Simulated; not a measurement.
## Electronic structure of EuSn$_{7}$O$_{16}$ (cell charge −1, with a compensating background) (cell with a defect) in real space

```yaml
crystal:
  lattice:
    - [-4.82719, 4.82719, 0.00000]
    - [-4.82719, -4.82719, 0.00000]
    - [4.82719, 0.00000, 6.47630]
  atoms:
    - { symbol: Eu, position: [0.62500, 0.12500, 0.25000] }
    - { symbol: Sn, position: [0.87729, 0.37729, 0.75458] }
    - { symbol: Sn, position: [0.12500, 0.62500, 0.25000] }
    - { symbol: Sn, position: [0.37271, 0.87271, 0.74542] }
    - { symbol: Sn, position: [0.49649, 0.49649, 0.99298] }
    - { symbol: Sn, position: [0.75351, 0.75351, 0.50702] }
    - { symbol: Sn, position: [0.00066, 0.00066, 0.00132] }
    - { symbol: Sn, position: [0.24934, 0.24934, 0.49868] }
    - { symbol: O, position: [0.94304, 0.12866, 0.25000] }
    - { symbol: O, position: [0.17649, 0.37077, 0.74387] }
    - { symbol: O, position: [0.43338, 0.62364, 0.25000] }
    - { symbol: O, position: [0.68262, 0.87690, 0.75613] }
    - { symbol: O, position: [0.30696, 0.12134, 0.25000] }
    - { symbol: O, position: [0.56738, 0.37310, 0.74387] }
    - { symbol: O, position: [0.81662, 0.62636, 0.25000] }
    - { symbol: O, position: [0.07351, 0.87923, 0.75613] }
    - { symbol: O, position: [0.48957, 0.19217, 0.97530] }
    - { symbol: O, position: [0.76427, 0.46686, 0.52470] }
    - { symbol: O, position: [0.00109, 0.69414, 0.00339] }
    - { symbol: O, position: [0.24770, 0.94075, 0.49661] }
    - { symbol: O, position: [0.48573, 0.78314, 0.97530] }
    - { symbol: O, position: [0.76043, 0.05783, 0.52470] }
    - { symbol: O, position: [0.00230, 0.30925, 0.00339] }
    - { symbol: O, position: [0.24891, 0.55586, 0.49661] }
```

The SCF solution may not be the lowest one; Hubbard U of 6 eV on Eu f only; spin-polarised.

These are results of DFT PBE+U, scalar-relativistic, plane waves, PAW, not measurements.

The density is the valence pseudo-density of a PAW calculation; it isn't the true density close to the nuclei.

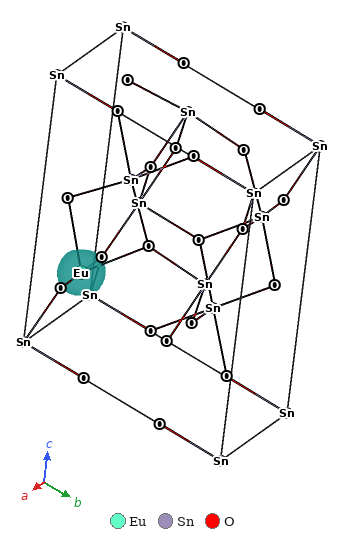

Figure 1. Isosurfaces of the spin density (up minus down) at +0.8 (teal) and −0.8 e/Å³ (pink), seen slightly off an axis. Sticks mark near contacts.

Q: Describe the spin distribution.

A: The spin density sits on Eu: +5.8 μB in one cell of 24 atoms: a single local moment. The cell of the calculation (24 atoms) carries 6.0 μB of net spin moment. Only one sign reaches the isovalue.

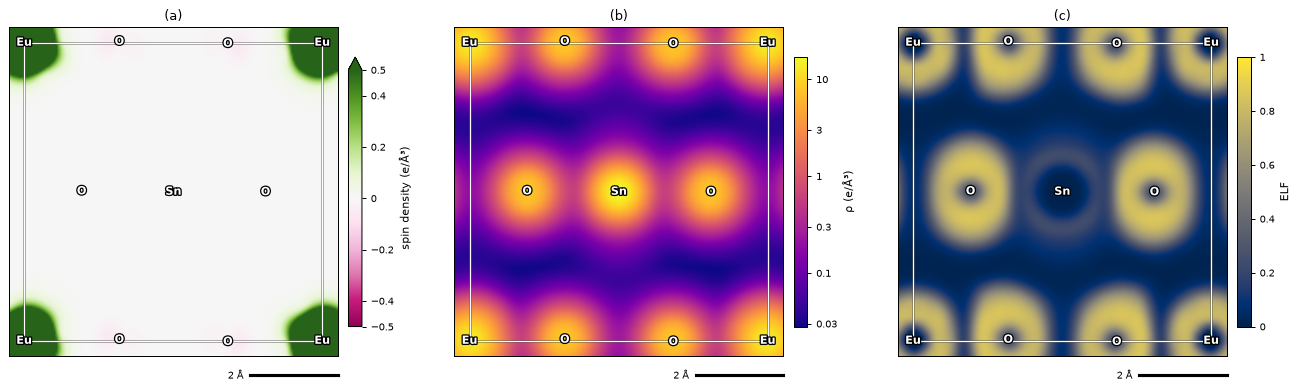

Figure 2. (a) spin density; (b) valence electron density; (c) ELF on the (001) plane of the calculation cell.

Q: Interpret the plot.

A:
- The plane passes through Eu, Sn and O nuclei.
- Eu–O (2.17 Å): the density is about 0.67 e/Å³ at the midpoint; the ELF peaks at about 0.85 in the valence shell of O, 0.6 Å from its nucleus, and drops to about 0.20 between the two atoms: no shared electron pair shows on this line.
- Sn–O (2.11 Å): the density is about 0.6 e/Å³ at the midpoint; the ELF peaks at about 0.80 in the valence shell of O, 0.6 Å from its nucleus, and is about 0.25 at the midpoint: no localised pair shows between them.
- Between the atoms the lowest density in this plane is 0.03 e/Å³.
- The ELF also peaks beside O, away from the bonds: non-bonding electrons, paired or unpaired.
- The features right at Eu lie inside the PAW spheres, where the map follows smoothed inner orbitals and isn't to be read closely.

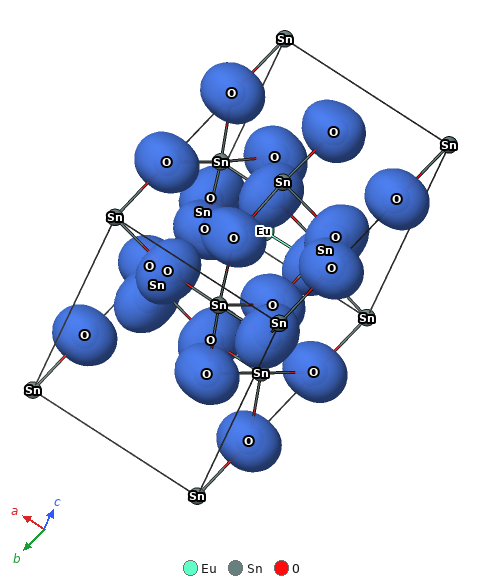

Figure 3. Isosurface of the electron localisation function at 0.7 (blue), seen at an oblique angle. Core shells and regions of very low density are left out. Sticks mark near contacts.

Q: What do the ELF domains correspond to?

A: At this value the surface marks out 16 regions wrapped around O (the valence shell of each), counted in one cell of 24 atoms. Regions shared between cells count once. Profiles from the grid: Sn–O (2.02 Å): the ELF peaks at about 0.80 in the valence shell of O, 0.6 Å from its nucleus, and is about 0.25 at the midpoint (no localised pair shows between them).

Run time: a run of the PBE+U relaxation behind this (24 atoms in its input) took 1.8 min of wall time on 8 threads of Arm Neoverse V2, with a peak memory of 2.2 GiB. The command was `dft run input.yaml --threads 8 --pin off --max-ram 16384MiB --backend cpu --events-out ev --progress --plain --runs-dir out`. The host was shared, so the time is rough. The program was a development build.
